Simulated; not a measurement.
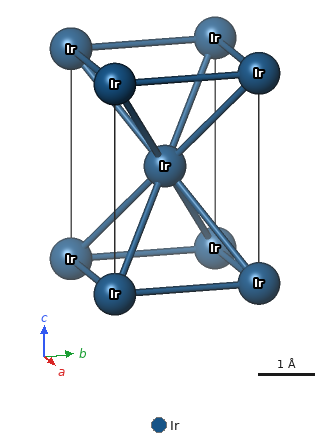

The input geometry (ball-and-stick view of the cell of the calculation, seen slightly off an axis). Near neighbours in the crystal (not all of them lie inside the picture): Ir has 12 Ir at 2.71 to 2.73 Å.

## Single-point calculation, with input and output: Ir

System: Ir (2 atoms in the cell).
Method: DFT, PBE, paw_fr, spin-orbit coupling.

The structure derives from a Materials Project entry.

Output:
```
Engine: dft, x86_64-unknown-linux-gnu
Pseudopotentials: kind: paw_fr
Pseudopotential: Ir, paw_fr, valence charge 17, recommended cutoff 420 eV (normal), Ir.paw#standard-fr
Functional definition: PBE
  parameter kappa = 0.804
  parameter beta = 0.06672455060314922
  exchange = pbe_x(kappa = kappa, mu = beta*pi^2/3)
  correlation = pbe_c(beta = beta)
non-collinear run that drives no moment, with spin-orbit: no starting moment large enough to seed its density (crystal.atoms[].spin), no starting occupations that ask for one, no magnetisation constraint and no magnetic field, so the semilocal B_xc is pinned to zero
Crystal: 2 atoms, lattice volume = 28.642 Å³
Basis set: ecut = 420 eV, 569 PW (Γ), exchange–correlation on 40×40×54 points (8 copies of the dense FFT grid, shifted against one another)
Bands: 42, of which v1, the nominal top of the filled ones, is band 34 counted from 1 (33 counted from 0)
Symmetry: 32 space group operations + 32 with time reversal
Magnetic group: BNS 139.532 (UNI 1192), of the structure as read, at distance tolerance 3.1e-5 Å
k-points: 440 of 4536
Projection manifold: j_resolved (fully-relativistic pseudo-atomic orbitals)
Non-local potential: Ir, projectors of the file, l = 0: 3, l = 1: 4, l = 2: 4, l = 3: 2
PAW form: soft (Blöchl's): semilocal exchange-correlation on the pseudo side does not see the compensation charge
PAW one-centre angular grid: Ir, 590 points (default); XC on 64 Gauss nodes
Initial density: superposition of atomic densities (chi_scale 0.1, normalization cell)
Initial wavefunctions: pseudopotential atomic-orbital guess
Functional: x = pbe(κ = 0.804, μ = 0.2195149727645171), c = pbe(β = 0.06672455060314922)
SCF iter   1: F=—  HF=-23934.496370 eV  |F-HF|=—  |Δ(HF+E_count)|=         —  Δρ=4.78e-2  dr2=4.58e-1  dr2_m=0.00e0 (ungated)  ethr=3.10e-3  |M|=0.00e0 ∫|m|=0.00e0 μB  |m|>n=0.0e0 m-floor=0.0e0 τ_xc=0.0e0  β_m=0.30  ⟨swp⟩=6.6  Hψ=39513  notcnv=0  defer=34
preconditioner: auto → none  [metal: Δε(μ)=0.003 eV  Ē_g=8.049 eV  σ=0.100 eV  W_gap=0.02  n_scr=6 (ndim 8)  ℏωp=29.4 eV  f_vac=0.000  D(μ)=1.68/eV (n_scr^D=16)  sad-step TF]
SCF iter   2: F=—  HF=-23934.417677 eV  |F-HF|=—  |Δ(HF+E_count)|=   7.87e-2  Δρ=3.44e-2  dr2=2.30e-1  dr2_m=0.00e0 (ungated)  ethr=1.35e-3  |M|=0.00e0 ∫|m|=0.00e0 μB  |m|>n=0.0e0 m-floor=0.0e0 τ_xc=0.0e0  β_m=0.65  ⟨swp⟩=2.0  Hψ=12006  notcnv=0  defer=338
SCF iter   3: F=—  HF=-23934.345562 eV  |F-HF|=—  |Δ(HF+E_count)|=   7.21e-2  Δρ=2.93e-3  dr2=9.78e-4  dr2_m=0.00e0 (ungated)  ethr=6.77e-4  |M|=0.00e0 ∫|m|=0.00e0 μB  |m|>n=0.0e0 m-floor=0.0e0 τ_xc=0.0e0  β_m=0.80  ⟨swp⟩=2.1  Hψ=14096  notcnv=0  defer=760
SCF iter   4: F=—  HF=-23934.346193 eV  |F-HF|=—  |Δ(HF+E_count)|=   6.31e-4  Δρ=8.42e-4  dr2=1.87e-4  dr2_m=0.00e0 (ungated)  ethr=2.88e-6  |M|=0.00e0 ∫|m|=0.00e0 μB  |m|>n=0.0e0 m-floor=0.0e0 τ_xc=0.0e0  β_m=0.72  ⟨swp⟩=2.0  Hψ=15702  notcnv=0  defer=782
SCF iter   5: F=—  HF=-23934.346134 eV  |F-HF|=—  |Δ(HF+E_count)|=   5.96e-5  Δρ=6.42e-5  dr2=7.87e-7  dr2_m=0.00e0 (ungated)  ethr=5.51e-7  |M|=0.00e0 ∫|m|=0.00e0 μB  |m|>n=0.0e0 m-floor=0.0e0 τ_xc=0.0e0  β_m=0.82  ⟨swp⟩=2.1  Hψ=12883  notcnv=0  defer=782
SCF iter   6: F=—  HF=-23934.346131 eV  |F-HF|=—  |Δ(HF+E_count)|=   2.54e-6  Δρ=7.41e-6  dr2=1.16e-8  dr2_m=0.00e0 (ungated)  ethr=2.94e-10  |M|=0.00e0 ∫|m|=0.00e0 μB  |m|>n=0.0e0 m-floor=0.0e0 τ_xc=0.0e0  β_m=0.89  ⟨swp⟩=8.4  Hψ=38628  notcnv=0
SCF iter   7: F=-23934.346131 eV  HF=-23934.346131 eV  |F-HF|=2.55e-11  |Δ(HF+E_count)|=   2.29e-9  Δρ=4.41e-7  dr2=3.22e-11  dr2_m=0.00e0 (ungated)  ethr=3.41e-11  |M|=0.00e0 ∫|m|=0.00e0 μB  |m|>n=0.0e0 m-floor=0.0e0 τ_xc=0.0e0  ⟨swp⟩=1.6  Hψ=24145  notcnv=0
SCF 1 converged in 7 iterations: F = -23934.346131 eV  dr2 = 3.22e-11
  greatest PAW one-centre occupation: 1.000 electrons in one spin orbital (limit 2), on the Ir atom at site 1 (counted from 0), in its partial waves of l = 0
SCF converged after 7 iterations
Magnetization: |M| = 0.0000 μB,  M = (+0.0000, +0.0000, +0.0000) μB
Absolute magnetization: 0.0000 μB (∫|m|)
  site 0: m = (+0.0000, +0.0000, +0.0000) μB, |m| = 0.0000 μB  (R = 1.12 Å)
  site 1: m = (+0.0000, +0.0000, +0.0000) μB, |m| = 0.0000 μB  (R = 1.12 Å)
Free energy (F): -23934.346131 eV
Harris-Foulkes:  -23934.346131 eV  (|F-HF|=2.55e-11)
Internal energy: -23934.337372 eV  (E = F + TS)
E sigma→0 (E₀):  -23934.341752 eV
Entropy (-TS):   -0.008759 eV (-4.379 meV/atom)
Fermi energy:    25.520807 eV
--- Per-component energies (eV) ---
  E_band       = -185.047522
  E_kinetic    = 1244.577968
  E_local      = -2149.452010  (includes V_loc(G=0)·N_el)
  E_nonlocal   = 128.755328
  E_hartree    = 824.542965
  E_xc         = -535.720076
  E_vxc        = -600.147505  (∫ρ·V_xc dr)
  E_paw        = -18497.533890  (= ΣΔE_a)
  E_vpaw       = -457.867522  (= ΣTr[D̂ρ^β])
  E_aug_tail   = 0.000120  (compensation charges beyond the density's cutoff)
  E_ewald      = -4949.507777
  E_smearing   = -0.008759  (= −TS)
  E_closure    = 0.000000  (closes the sum)
  Σ components = -23934.346131   (vs F -23934.346131, Δ=0.00e0)
--- Forces (eV/Å), atoms counted from 1 ---
  atom   1  Ir     0.00000000    -0.00000000     0.00000000
  atom   2  Ir     0.00000000    -0.00000000     0.00000000
  max |Σ_I F_I| component: 1.06e-28 eV/Å
--- Stress (GPa, compression-positive) ---
        7.215887      -0.000000       0.000000
        0.000000       7.215887       0.000000
        0.000000       0.000000       0.915490
  P = ⅓ Tr σ = 5.1158 GPa (51.158 kbar)
--- Band table (eV; the first three rows and the last of 440) ---
  k-point 0: bands = ["-67.1836", "-67.1836", "-67.1032", "-67.1032", "-34.0833", "-34.0833", "-33.8566", "-33.8566", "-20.8233", "-20.8233", "-20.4382", "-20.4382", "-20.1139", "-20.1139", "-20.1040", "-20.1040", "14.4648", "14.4648", "17.6331", "17.6331", "18.2168", "18.2168", "21.2070", "21.2070", "21.3591", "21.3591", "22.1361", "22.1361", "24.2874", "24.2874", "24.5784", "24.5784", "26.1863", "26.1863", "26.5844", "26.5844", "26.6336", "26.6336", "27.4847", "27.4847", "35.5674", "35.5674"]
  k-point 1: bands = ["-67.1826", "-67.1826", "-67.1042", "-67.1042", "-34.0805", "-34.0805", "-33.8595", "-33.8595", "-20.8151", "-20.8151", "-20.4341", "-20.4341", "-20.1235", "-20.1235", "-20.1083", "-20.1083", "14.5384", "14.5384", "17.6635", "17.6635", "18.2478", "18.2478", "21.1751", "21.1751", "21.3944", "21.3944", "22.1579", "22.1579", "24.2250", "24.2250", "24.5975", "24.5975", "26.1469", "26.1469", "26.1700", "26.1700", "26.6376", "26.6376", "27.3749", "27.3749", "35.7812", "35.7812"]
  k-point 2: bands = ["-67.1796", "-67.1796", "-67.1072", "-67.1072", "-34.0722", "-34.0722", "-33.8680", "-33.8680", "-20.7906", "-20.7906", "-20.4219", "-20.4219", "-20.1518", "-20.1518", "-20.1209", "-20.1209", "14.7565", "14.7565", "17.7476", "17.7476", "18.3401", "18.3401", "21.0675", "21.0675", "21.4979", "21.4979", "22.2398", "22.2398", "24.0474", "24.0474", "24.6550", "24.6550", "25.3881", "25.3881", "26.0242", "26.0242", "26.3417", "26.3417", "27.0796", "27.0796", "36.3795", "36.3795"]
  k-point 439: bands = ["-67.0978", "-67.0978", "-67.0978", "-67.0978", "-34.0946", "-34.0946", "-34.0946", "-34.0946", "-20.7550", "-20.7550", "-20.7550", "-20.7550", "-20.5657", "-20.5657", "-20.5657", "-20.5657", "19.1930", "19.1930", "19.1930", "19.1930", "20.5515", "20.5515", "20.5515", "20.5515", "20.6316", "20.6316", "20.6316", "20.6316", "23.7225", "23.7225", "23.7225", "23.7225", "27.0893", "27.0893", "27.0893", "27.0893", "33.5134", "33.5134", "33.5134", "33.5134", "33.7067", "33.7067"]
```

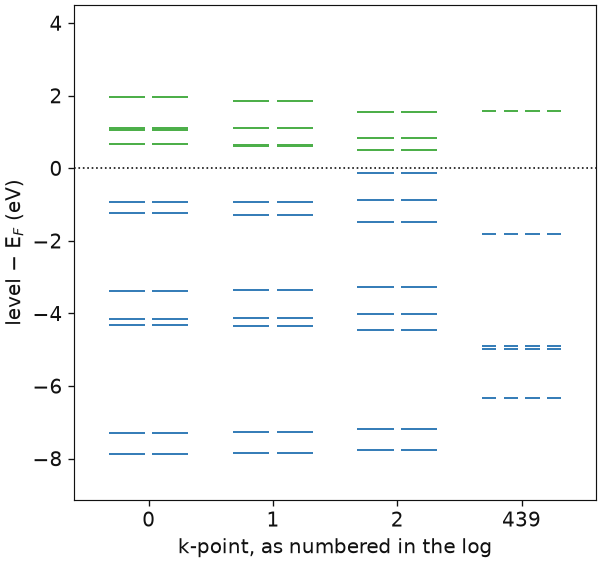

Kohn–Sham levels near the Fermi level (dotted) at the few k-points that the log prints; levels within 0.02 eV of each other stand side by side. The system is metallic on the full mesh.

The run was set up as follows.

Input file:
```yaml
crystal:
  lattice:
    - [1.9159730469, 1.9159730469, 0.0]
    - [-1.9159730469, 1.9159730469, 0.0]
    - [0.0, 0.0, 3.901178279]
  atoms:
    - { symbol: Ir, position: [0.0, 0.0, 0.0] }
    - { symbol: Ir, position: [0.5, 0.5, 0.5] }
basis:
  ecutwfc: 420
  ecutrho_ratio: 4
kpoints:
  mp_grid: { grid: [18, 18, 14] }
hamiltonian:
  xc: pbe
  pseudopotentials: { kind: paw_fr }
scf:
  occupations: { method: gaussian, width: 0.1 }
output:
  forces: true
  eigenvalues: true
  stress: true
magnetization:
  noncollinear: true
  spin_orbit: true
```

Launched with:
```bash
dft run input.yaml --threads 1 --pin off --max-ram 2560MiB --backend cpu --events-out ev --progress --plain --runs-dir out
```

Key numbers:

| quantity | value |
| --- | --- |
| outcome | converged |
| space group (tolerance 0.01 Å) | I4/mmm (139) |
| electrons treated | 34 |
| free energy | −23934.3461 eV |
| Fermi energy | 25.521 eV |
| gap on the k-point mesh | none (metallic) |
| net moment of the cell | 0.00 μB |
| integrated absolute moment | 0.00 μB |
| pressure | 5.12 GPa |
| largest force (length of the vector) | under 0.001 eV/Å |
| hardware | 1 thread of AMD EPYC (Zen 3), 32 GiB of memory available, shared host |
| wall time | 43 s |
| peak memory | 0.97 GiB |

Notes:

Settings noted for this run: basis.ecutrho_ratio set to 4; hamiltonian.pseudopotentials set to {"kind": "paw_fr"}; magnetization set to {"noncollinear": true, "spin_orbit": true}.
